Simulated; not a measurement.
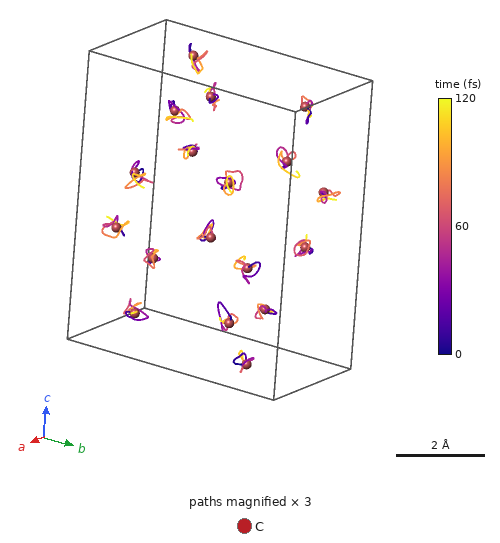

A Born-Oppenheimer molecular dynamics run of an 18-atom cell of C (set up in R-3m), 120 fs long. Lines trace each atom's path, coloured by time; spheres stand at the starting positions. The excursions are magnified 3 times. Seen slightly off an axis in the simulation cell.

Method: DFT PBE+D3(BJ), scalar-relativistic, plane waves, PAW. Set-up: plane-wave cutoff 420 eV; k-point mesh 4 × 4 × 2; Fermi-Dirac smearing 0.0689 eV; volume 1.02 times that of the reference cell; Langevin thermostat (NVT); set temperature 800 K; time step 2 fs; friction 0.05 per fs.

Input
```yaml
crystal:
  lattice:
    - [1.2361592083, 3.5684842584, -3.3691771201]
    - [-2.4723184166, -2.8547874067, -3.3691771201]
    - [-4.9446368332, 2.8547874067, 3.3691771201]
  atoms:
    - { symbol: C, position: [0.7813333333, 0.448, 0.7213333333] }
    - { symbol: C, position: [0.1146666667, 0.448, 0.0546666667] }
    - { symbol: C, position: [0.448, 0.448, 0.388] }
    - { symbol: C, position: [0.7813333333, 0.1146666667, 0.388] }
    - { symbol: C, position: [0.1146666667, 0.1146666667, 0.7213333333] }
    - { symbol: C, position: [0.448, 0.1146666667, 0.0546666667] }
    - { symbol: C, position: [0.7813333333, 0.7813333333, 0.0546666667] }
    - { symbol: C, position: [0.1146666667, 0.7813333333, 0.388] }
    - { symbol: C, position: [0.448, 0.7813333333, 0.7213333333] }
    - { symbol: C, position: [0.8853333333, 0.552, 0.9453333333] }
    - { symbol: C, position: [0.2186666667, 0.552, 0.2786666667] }
    - { symbol: C, position: [0.552, 0.552, 0.612] }
    - { symbol: C, position: [0.8853333333, 0.2186666667, 0.612] }
    - { symbol: C, position: [0.2186666667, 0.2186666667, 0.9453333333] }
    - { symbol: C, position: [0.552, 0.2186666667, 0.2786666667] }
    - { symbol: C, position: [0.8853333333, 0.8853333333, 0.2786666667] }
    - { symbol: C, position: [0.2186666667, 0.8853333333, 0.612] }
    - { symbol: C, position: [0.552, 0.8853333333, 0.9453333333] }
basis:
  ecutwfc: 420
kpoints:
  mp_grid: { grid: [4, 4, 2], shift: [0.5, 0.5, 0.5] }
hamiltonian:
  xc: pbe
  dispersion: d3bj
scf:
  occupations: { method: fermi_dirac, width: 0.0689 }
  lower_state_search: "off"
  convergence: { dr2_threshold: 1.0e-07 }
output:
  forces: true
  stress: true
md:
  timestep: 2.0
  n_steps: 60
  ensemble: nvt_langevin
  temperature: 800.0
  initial_velocities: maxwell_boltzmann
  seed: 32050
  friction: 0.05
```

Run as
```bash
dft run input.yaml --threads 4 --pin off --max-ram 5120MiB --backend cpu --events-out ev --progress --plain --runs-dir out
```

**What do the traces tell about the motion?**

Root-mean-square distances from the starting positions over the second half, with the common drift of all atoms taken out: C 0.10 Å. That is small against the typical shortest distance between atoms in the first frame, about 1.4 Å: the atoms vibrate about their sites and the arrangement holds. The mean temperature in the second half is 737 K (standard deviation 136 K). The potential energy in the second half lies on average 79.2 meV per atom above the first frame. The mean pressure there is −1.1 GPa.

The run took of the order of 6 core-minutes on a shared host.
